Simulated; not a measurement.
A series of calculations on ZrS$_{2}$

**1. A change**

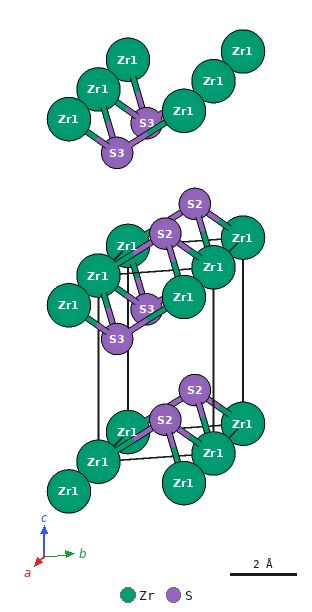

The starting point is a symmetric starting cell of ZrS2. Style: ball-and-stick. Shown: the cell of the calculation, repeated 2 × 1 × 2 with one cell outlined, slightly off an axis.

Level of theory: DFT PBE, scalar-relativistic, plane waves, PAW. Set-up: plane-wave cutoff 420 eV; k-point mesh 9 × 9 × 6; occupations gaussian; smearing width 0.02 eV; no spin polarisation.

Change: A single atom, Zr1, is moved by 0.15 Å along +c. No relaxation follows. The starting cell wasn't computed here and needn't be at equilibrium, so the pressure needn't be due to the change alone.

**What does the calculation give for the changed structure?**

The pressure is 3.6 GPa (not all of it need come from the change, since the unchanged cell can be under pressure at this level too). The principal stresses (compression positive) are 2.1 GPa along c and 4.4 GPa across it. The largest force is 2.2 eV/Å, on Zr1, along −c. The forces mostly point back along the displacements (cosine −0.81). Near-neighbour distances before and after: S–Zr 2.553 → 2.470 to 2.641 Å. The space group (tolerance 0.01 Å) goes from P-3m1 (No. 164) to P3m1 (No. 156).

The changed structure in the same view:

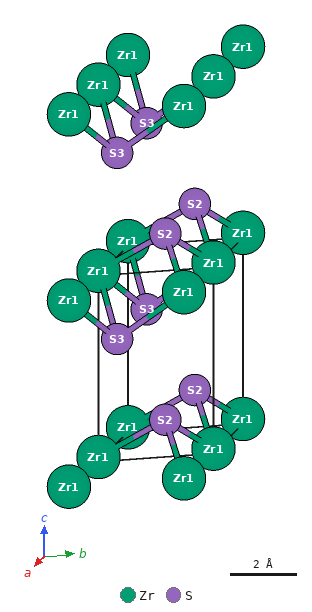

**2. A change**

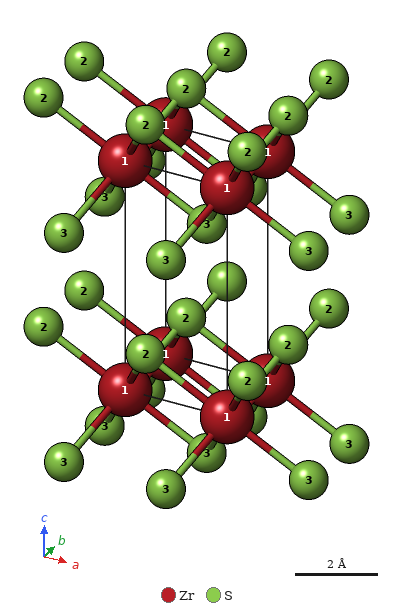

The starting point is a symmetric starting cell of ZrS2. The picture is a ball-and-stick view of the cell of the calculation, seen slightly off an axis.

Theory: DFT PBE, scalar-relativistic, plane waves, PAW. Set-up: plane-wave cutoff 420 eV; k-point mesh 9 × 9 × 6; occupations gaussian; smearing width 0.02 eV; no spin polarisation.

The variant: The cell is strained by +4.1 % along c and −1.9 % across it (volume +0.3 %) and the S atoms are displaced by 0.19 Å relative to the cell: S3 0.19 Å along +c. No relaxation follows. The starting cell wasn't computed here and needn't be at equilibrium, so the pressure needn't be due to the change alone.

**Predict the response.**

The pressure is 16.0 GPa (not all of it need come from the change, since the unchanged cell can be under pressure at this level too). The principal stresses (compression positive) are 15.3 GPa along c and 16.3 GPa across it. The largest forces, 2.3 eV/Å, act on S2 and S3; on S2 it points along +c. The forces point straight back along the displacements (cosine −1.00). Among the bonded contacts that change: S–Zr 2.553 → 2.448 Å. The space group stays P-3m1 (No. 164).

Drawn alike, the variant:

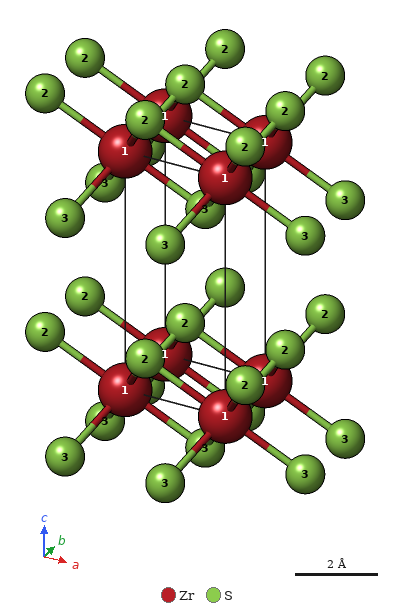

**3. Distortion**

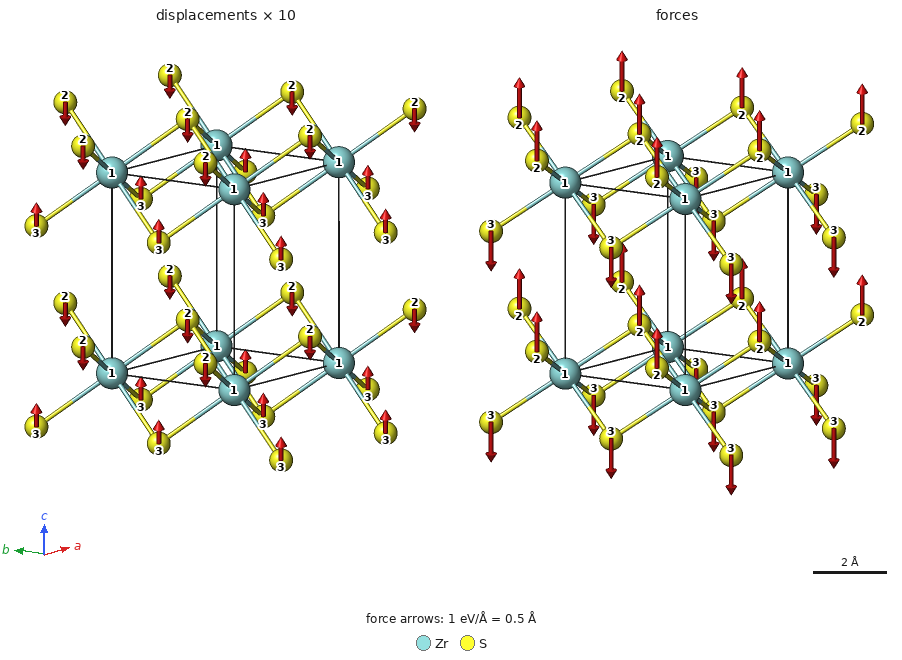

Left: a symmetric starting cell of ZrS2, with red arrows for the displacements applied to it (without the part that the change of the cell carries along). Right: the displaced structure with the computed forces. Besides, the cell is strained by −4.9 % along c and −1.9 % across it (volume −8.4 %). Style: ball-and-stick. Shown: the cell of the calculation, from a free direction.

These are results of an electronic-structure code, DFT PBE, scalar-relativistic, plane waves, PAW, not measurements. Set-up: plane-wave cutoff 420 eV; k-point mesh 9 × 9 × 6; occupations gaussian; smearing width 0.02 eV; no spin polarisation.

**Where do the forces point?**

The S atoms are displaced by 0.07 Å relative to the cell: S3 0.07 Å along +c. No relaxation follows. The starting cell wasn't computed here and needn't be at equilibrium, so the pressure needn't be due to the change alone. Among the bonded contacts that change: S–Zr 2.553 → 2.442 Å. The space group stays P-3m1 (No. 164). The pressure is 18.8 GPa (not all of it need come from the change, since the unchanged cell can be under pressure at this level too). The principal stresses (compression positive) are 19.0 GPa along c and 18.6 GPa across it. The largest forces, 2.4 eV/Å, act on S2 and S3; on S3 it points along −c. The forces point straight back along the displacements (cosine −1.00).

**4. Distortion**

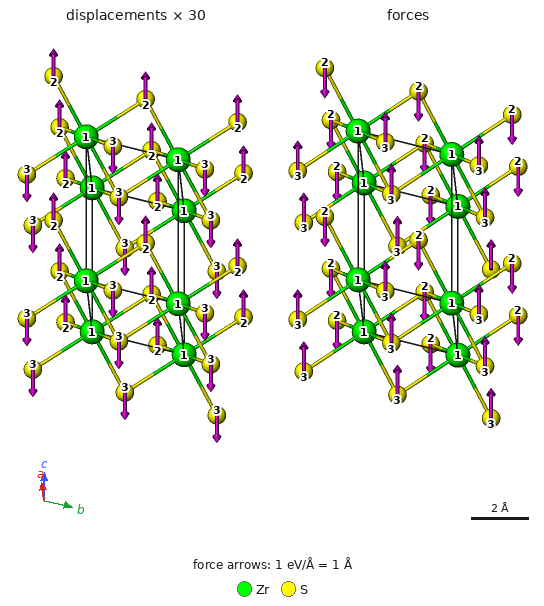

Left: a symmetric starting cell of ZrS$_{2}$, with purple arrows for the displacements applied to it (without the part that the change of the cell carries along). Right: the displaced structure with the computed forces. Besides, the cell is strained by +3.3 % along c and +1.8 % across it (volume +7.1 %). The picture is a ball-and-stick view of the cell of the calculation, seen from a free direction.

The calculation used DFT PBEsol, scalar-relativistic, plane waves, PAW. Settings: plane-wave cutoff 420 eV; k-point mesh 9 × 9 × 6; occupations gaussian; smearing width 0.02 eV; no spin polarisation.

Question: How do the forces relate to the distortion?

Answer: The S atoms are displaced by 0.04 Å relative to the cell: S2 0.04 Å along +c. No relaxation follows. The starting cell wasn't computed here and needn't be at equilibrium, so the pressure needn't be due to the change alone. The pressure is −7.7 GPa (not all of it need come from the change, since the unchanged cell can be under pressure at this level too). The principal stresses (compression positive) are −8.8 GPa along c and −7.2 GPa across it. The largest forces, 1.2 eV/Å, act on S2 and S3; on S3 it points along +c. The forces point straight back along the displacements (cosine −1.00). Some distances before and after: S–Zr 2.553 → 2.634 Å. The space group stays P-3m1 (No. 164).

Wall times with 3 atoms in the input: PBE single point (3 runs), 9.8 to 14 s each; PBEsol single point, 11 s. They ran on one thread (processor not recorded). Launch command: `dft run input.yaml --threads 1 --pin off --max-ram 1331MiB --backend cpu --events-out ev --progress --plain --runs-dir out`. The times give a sense of scale, and aren't a controlled comparison. The program was a development build.
